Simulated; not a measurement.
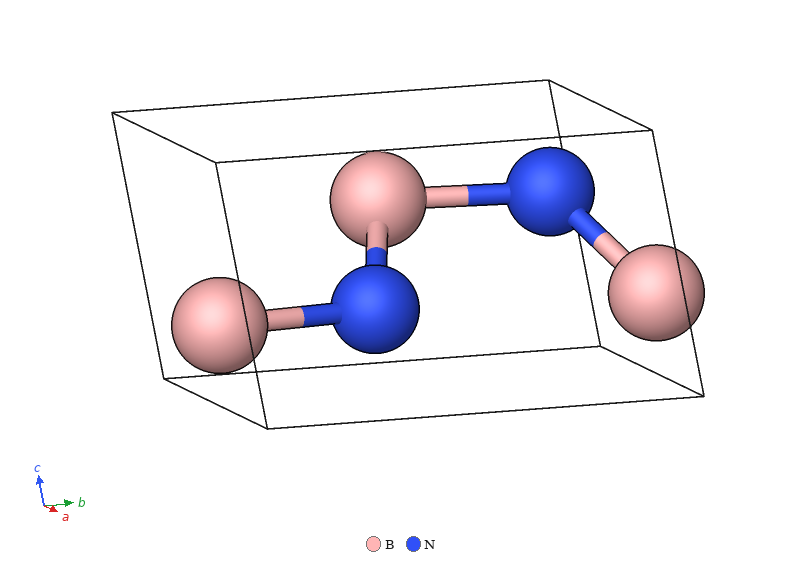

Ball-and-stick drawing of the structure, looking slightly off an axis. The conventional unit cell is drawn as a box.

Contacts drawn as bonds: B–N up to 1.80 Å (cut-off distances).

Work out the formula from the picture.

Answer. BN. The cell holds 2 B, 2 N, counting shared atoms by their share.

Give the crystal system and centring.

Answer. Primitive monoclinic.

Determine the space group.

Answer. P2_1 (No. 4), with B on 2a and N on 2a.

How do the bonded atoms link up through the crystal?

Answer. The bonds build a three-dimensional framework.

It derives from a structure listed in the Materials Project. The cell was then strained or its atoms displaced on purpose. A calculation with the program used it as input.

At this level of theory the run's own cell isn't at rest (force components up to 1.2 eV/Å), so its distances can differ from those at equilibrium, the more so the softer the solid.

Timing: the PBE single point behind this (4 atoms in its input) took 5.2 s (wall time) on 2 threads of Intel Xeon Platinum 8259CL (Skylake/Cascade Lake), with a peak memory of 0.44 GiB. The host was shared, so the time is rough. The program was a development build.
